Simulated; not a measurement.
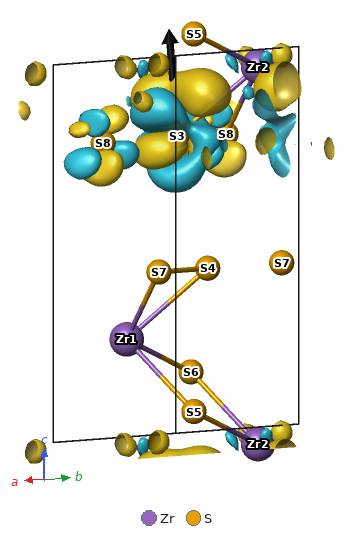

Figure 1: ZrS3. S3 was moved by 0.05 Å roughly along [0 0 1] in the axes of the cell drawn (arrow, not to scale). Change of the density less the rigid motion of the neutral atom's own density: yellow surfaces at +0.003 and cyan ones at −0.003 e/Å³, in the cell of the calculation (origin moved) seen along [110].

Space group P2_1/m. The cell comes from a database of computed structures, not from a measurement. Not relaxed before the move (largest force component 0.4 eV/Å).

Method: DFT PBE, scalar-relativistic, plane waves, PAW.

Core electrons are frozen (PAW), so the fields are smoothed inside the atomic spheres.

> How do the electrons respond beyond following the atom?

About 0.05 e is rearranged in the cell. Outside the cores the largest gain lies at the edge of the masked core of S, and the largest loss lies there too, on other sides.

> What restoring force does the calculation give for this move?

The force on it changes by 0.24 eV/Å along the move, against it: a stiffness of about 4.9 eV/Å² for this sublattice shift.

Run times: 86 s (moved atom) and 81 s (base cell), on 2 threads of AMD EPYC 7R43 64-Core Processor (Zen 3) (shared host).
